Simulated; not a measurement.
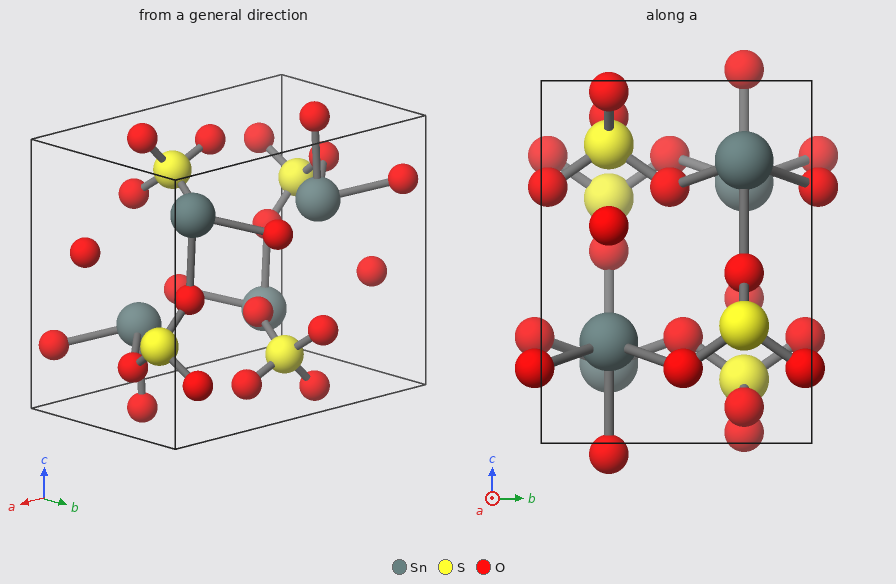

We look at a ball-and-stick model of the crystal from a general direction and along the a axis. The lines enclose the conventional unit cell; boundary atoms appear with their images.

Pairs joined by sticks: O–S up to 1.98 Å, O–Sn up to 2.67 Å (cut-off distances).

What ratio of elements does the structure have?

SnSO$_{4}$. The cell holds 4 Sn, 4 S, 16 O, counting shared atoms by their share.

State the lattice type.

Primitive orthorhombic.

Describe the coordination of S.

Four O in a tetrahedral arrangement.

How far does the bonding extend?

The contacts within bonding distance build SnSO4 layers parallel to (100).

It goes back to a structure listed in the Materials Project. Earlier steps of the study may have refined or changed the cell and positions. It was run through an electronic-structure code as a DFT input.

At this level of theory the cell isn't at rest (compressed, at 6 GPa and force components up to 0.9 eV/Å), so its distances can differ from those at equilibrium, the more so the softer the solid.

Run time: a run of the calculation behind this (24 atoms in its input) took 59 s of wall time on one thread of Arm Neoverse V1. Launch command: `dft run input.yaml --threads 1 --pin off --max-ram 2560MiB --backend cpu --events-out ev --progress --plain --runs-dir out`. The host was shared, and the program was a development build.
